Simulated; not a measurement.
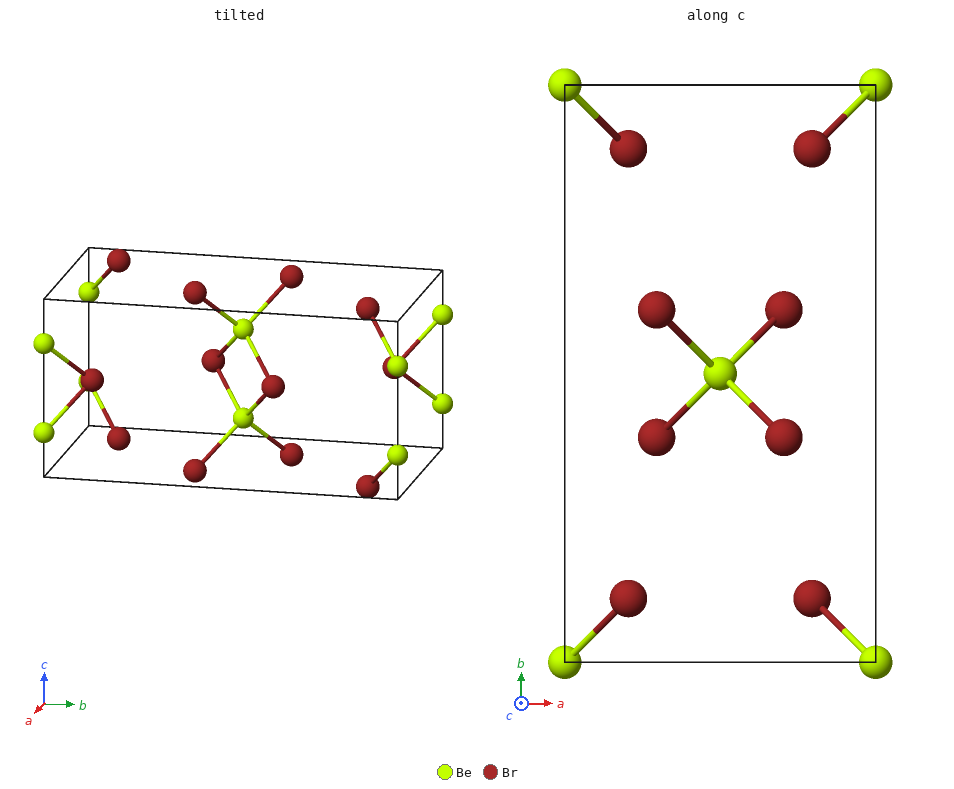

The image is a ball-and-stick drawing of a crystal, viewed slightly off an axis and along the c axis. Atoms at the boundary of the conventional unit cell (the box) are drawn once for each face, edge or corner they touch. Cell: a = 5.84 Å, b = 10.84 Å, c = 5.51 Å, α = 90.00°, β = 90.00°, γ = 90.00°.

The initial geometry was a structure as deposited in the Crystallography Open Database. Earlier steps of the study may have refined or changed the cell and positions. An electronic-structure calculation with the program was run on it.

Question: State composition, symmetry and coordination.

Answer: The structure is one of BeBr$_{2}$. The structure has Ibam (No. 72) symmetry and a body-centred orthorhombic lattice. It has 12 atoms to the cell (4 Be, 8 Br). Each Be atom has four Br in a distorted tetrahedral arrangement at about 2.2 Å around it. Each Br has two Be in a bent arrangement at about 2.2 Å. The bonds build BeBr2 chains along [001].

Run with DFT PBEsol, scalar-relativistic, plane waves, PAW and these settings: E_cut = 420 eV, k-points about 0.26 Å⁻¹ apart, Gaussian smearing of 0.02 eV, no spin polarisation.

Question: Predict the gap.

Answer: An insulator at this level, with a gap of 5.16 eV, indirect.

Question: What does a Bader analysis give?

Answer: Be +1.64 e; Br -0.82 e.

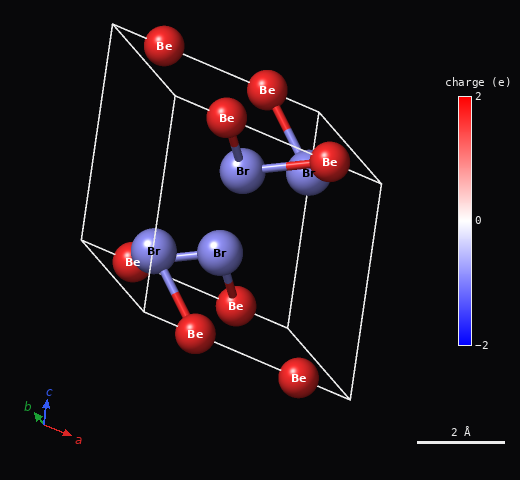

The atoms coloured by those charges. The run's cell of 6 atoms is drawn in a reduced setting, so axes and origin can differ from the first picture.

Question: Does this geometry sit at a stationary point of the energy?

Answer: Yes. All forces vanish to within 0.01 eV/Å. The pressure is 0.0 GPa, close to zero.

Run time: the PBEsol single point behind this (6 atoms in its input) took 97 s on one thread of Arm Neoverse V2, with a peak memory of 0.71 GiB. The command was `dft run input.yaml --threads 1 --pin off --max-ram 2560MiB --backend cpu --events-out ev --progress --plain --runs-dir out`. The host was shared with other jobs. The program was a development build.
